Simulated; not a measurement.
Here is a crystal structure:

```
CELL_PARAMETERS angstrom
2.51134 0.00000 0.00000
-1.25567 2.17488 0.00000
0.00000 0.00000 31.00799
ATOMIC_POSITIONS crystal
C 0.66667 0.33333 0.30852
C 0.00000 0.00000 0.02482
C 0.66667 0.33333 0.22464
C 0.00000 0.00000 0.10870
C 0.66667 0.33333 0.17496
C 0.00000 0.00000 0.15837
C 0.33333 0.66667 0.30342
C 0.33333 0.66667 0.04152
C 0.33333 0.66667 0.24133
C 0.33333 0.66667 0.09200
C 0.33333 0.66667 0.64185
C 0.66667 0.33333 0.35815
C 0.33333 0.66667 0.55797
C 0.66667 0.33333 0.44203
C 0.33333 0.66667 0.50830
C 0.66667 0.33333 0.49170
C 0.00000 0.00000 0.63676
C 0.00000 0.00000 0.37485
C 0.00000 0.00000 0.57467
C 0.00000 0.00000 0.42533
C 0.00000 0.00000 0.97518
C 0.33333 0.66667 0.69148
C 0.00000 0.00000 0.89130
C 0.33333 0.66667 0.77536
C 0.00000 0.00000 0.84163
C 0.33333 0.66667 0.82504
C 0.66667 0.33333 0.97009
C 0.66667 0.33333 0.70819
C 0.66667 0.33333 0.90800
C 0.66667 0.33333 0.75867
```

Summarise the structure in words.

Answer. The element is carbon. Space group R3m (No. 160), lattice rhombohedral (trigonal R). The cell holds 30 atoms. Counting atoms within bonding range gives coordination numbers of C 3 to 4 (mean 3.8). The contacts within bonding distance build C layers parallel to (001).

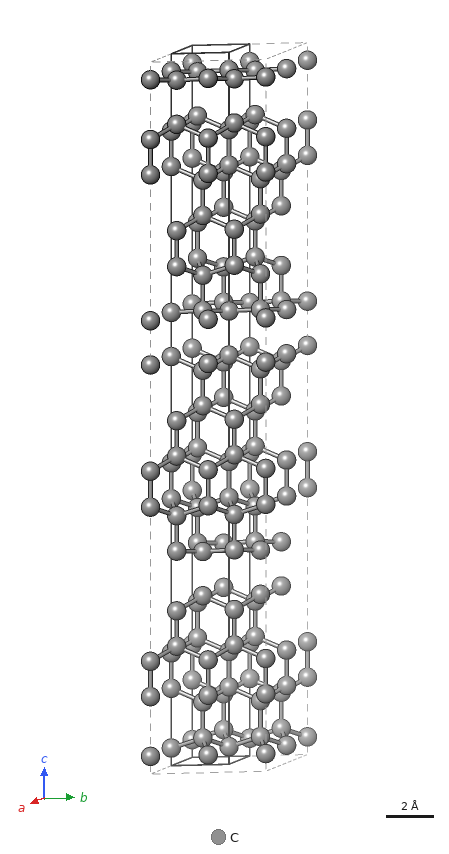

Ball-and-stick drawing of the structure, looking slightly off an axis. One conventional unit cell is drawn solid; the view covers 2×2×1 cells.

The structure comes from an entry, possibly a prediction, of the Crystallography Open Database. The cell was then strained or its atoms displaced on purpose. A calculation with the program used it as input.

At this level of theory the run's own cell isn't at rest (compressed, at 8 GPa and forces up to 11.3 eV/Å), so its distances can differ from those at equilibrium, the more so the softer the solid.

Run time: the r2SCAN single point behind this (10 atoms in its input) took 14 s (wall time) on 2 threads of Intel Xeon 6975P-C (Granite Rapids), with a peak memory of 0.67 GiB. Launch command: `dft run input.yaml --threads 2 --pin off --max-ram 5120MiB --backend cpu --events-out ev --progress --plain --runs-dir out`. The host was shared with other jobs. The program was a development build.
